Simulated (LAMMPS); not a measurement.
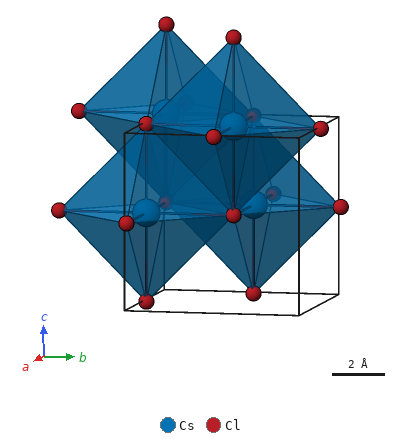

Figure 1. The structure (polyhedral view of the cell 4 times as large as that of the calculation, set on its symmetry axes, seen slightly off an axis; polyhedra are completed across the faces of the cell).

Single-point calculation of CsCl

CsCl (2 atoms in the cell), computed with classical potential ffield.eim (style eim) (LAMMPS 22 Jul 2025 update 4).

The structure derives from a Materials Project entry. It belongs to a series of runs on one base structure; here: volume +6%.

## The input
```
units metal
boundary p p p
atom_style charge
read_data data.lmp
pair_style eim
pair_coeff * * Cs Cl ffield.eim Cs Cl
thermo_style custom step pe press pxx pyy pzz pyz pxz pxy vol fmax
thermo_modify format float %.8f
dump 1 all custom 1 dump.lmp id type x y z fx fy fz
dump_modify 1 sort id format float %.8f
run 0
```

## File data.lmp
```
crystal

2 atoms
2 atom types

0.0 4.89387388 xlo xhi
0.0 4.23821939 ylo yhi
0.0 3.99583119 zlo zhi
2.44693702 2.44693702 1.41273962 xy xz yz

Masses

1 132.9055
2 35.4500

Atoms

1 1 0.0 0.07798670 0.06753833 0.06367593
2 2 0.0 4.97186068 2.89301784 2.06159156
```

Machine: 1 thread of Arm Neoverse V1, 24 GiB of memory available, shared host.

Command:
```bash
lmp -in in.lmp -log none -nocite
```

## Output
```
using 1 OpenMP thread(s) per MPI task
Reading data file ...
  triclinic box = (0 0 0) to (4.8938739 4.2382194 3.9958312) with tilt (2.446937 2.446937 1.4127396)
WARNING: Triclinic box skew is large. LAMMPS will run inefficiently. (src/src/domain.cpp:221)
  1 by 1 by 1 MPI processor grid
  reading atoms ...
  2 atoms
  read_data CPU = 0.001 seconds
WARNING: No fixes with time integration, atoms won't move
Neighbor list info ...
  max neighbors/atom: 2000, page size: 100000
  master list distance cutoff = 11.325
  ghost atom cutoff = 11.325
  binsize = 5.6625, bins = 2 1 1
  1 neighbor lists, perpetual/occasional/extra = 1 0 0
  (1) pair eim, perpetual
      attributes: half, newton on
      pair build: half/bin/atomonly/newton/tri
      stencil: half/bin/3d/tri
      bin: standard
Setting up Verlet run ...
  Unit style    : metal
  Current step  : 0
  Time step     : 0.001
Per MPI rank memory allocation (min/avg/max) = 3.363 | 3.363 | 3.363 Mbytes
   Step         PotEng         Press           Pxx            Pyy            Pzz            Pyz            Pxz            Pxy           Volume          Fmax
         0  -5.69921562 -51852.15880919 -51852.15422128 -51852.17095975 -51852.15124654 0.00161820 -0.00128286 -0.00181424 82.87877810 0.00000033
Loop time of 2.446e-06 on 1 procs for 0 steps with 2 atoms

40.9% CPU use with 1 MPI tasks x 1 OpenMP threads

MPI task timing breakdown:
Section |  min time  |  avg time  |  max time  |%varavg| %total
---------------------------------------------------------------
Pair    | 0          | 0          | 0          |   0.0 |  0.00
Neigh   | 0          | 0          | 0          |   0.0 |  0.00
Comm    | 0          | 0          | 0          |   0.0 |  0.00
Output  | 0          | 0          | 0          |   0.0 |  0.00
Modify  | 0          | 0          | 0          |   0.0 |  0.00
Other   |            | 2.446e-06  |            |       |100.00

Nlocal:              2 ave           2 max           2 min
Histogram: 1 0 0 0 0 0 0 0 0 0
Nghost:            557 ave         557 max         557 min
Histogram: 1 0 0 0 0 0 0 0 0 0
Neighs:            110 ave         110 max         110 min
Histogram: 1 0 0 0 0 0 0 0 0 0

Total # of neighbors = 110
Ave neighs/atom = 55
Neighbor list builds = 0
Dangerous builds = 0
```

## Results in brief

| quantity | value |
| --- | --- |
| outcome | converged |
| space group (tolerance 0.01 Å) | Fm-3m (225) |
| potential energy | −5.6992 eV |
| pressure | −5.19 GPa |
| largest force (length of the vector) | under 0.001 eV/Å |
| peak memory | 0.034 GiB |
